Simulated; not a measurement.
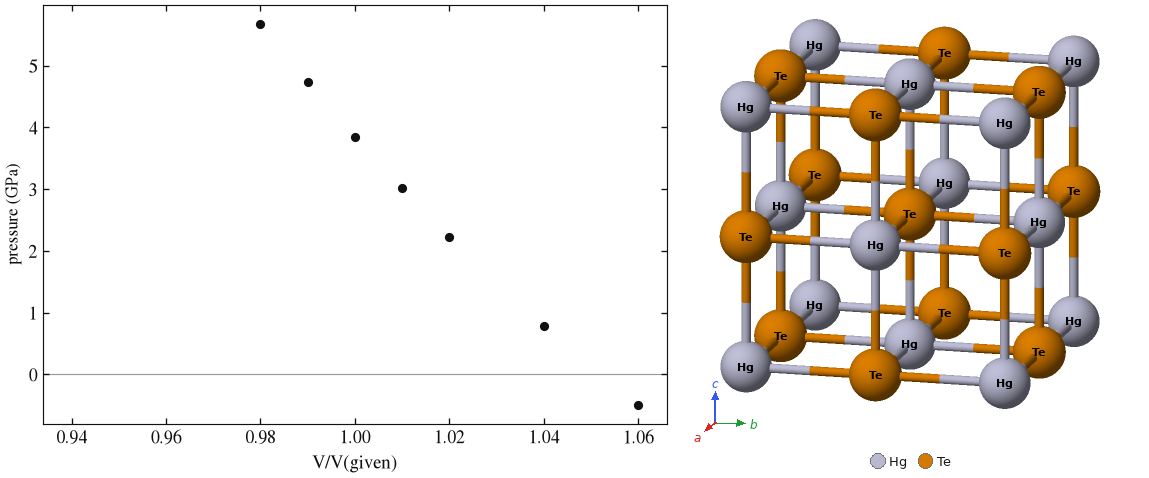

The figure shows the pressure against V/V(given) for HgTe, space group Fm-3m (No. 225). The conventional cell is drawn beside the plot.

Cell as given: a = 4.132 Å, b = 4.132 Å, c = 4.132 Å, α = 60.00°, β = 60.00°, γ = 60.00°; 2 atoms.

How it was computed, with an electronic-structure code: periodic Kohn-Sham DFT of a crystal at fixed atoms, scaled to the stated factor times the given cell; pressure positive in compression. Level: LDA, no spin-orbit coupling.

- method: all-electron PAW
- relativity: scalar
- k mesh: 10×10×10
- occupations: Fermi–Dirac
- smearing width: 0.08 eV
- nucleus: Gaussian

V(given) is 24.94 Å³/atom.

The points at V/V(given) 0.9400, 0.9405 and 0.9600 are left out of the plot. What values does the calculation give there?

```
V/V(given)  pressure (GPa)
    0.9400            10.1
    0.9405            10.0
    0.9600             7.7
```

Caveats: no spin-orbit coupling on heavy atoms.

Cost: 10 timed runs behind this (inputs of 2 atoms) needed 7.3 to 14 s of wall time each (median 7.9 s), on one thread of Arm Neoverse V1. The hosts were shared, so the times are rough. The program was a development build.
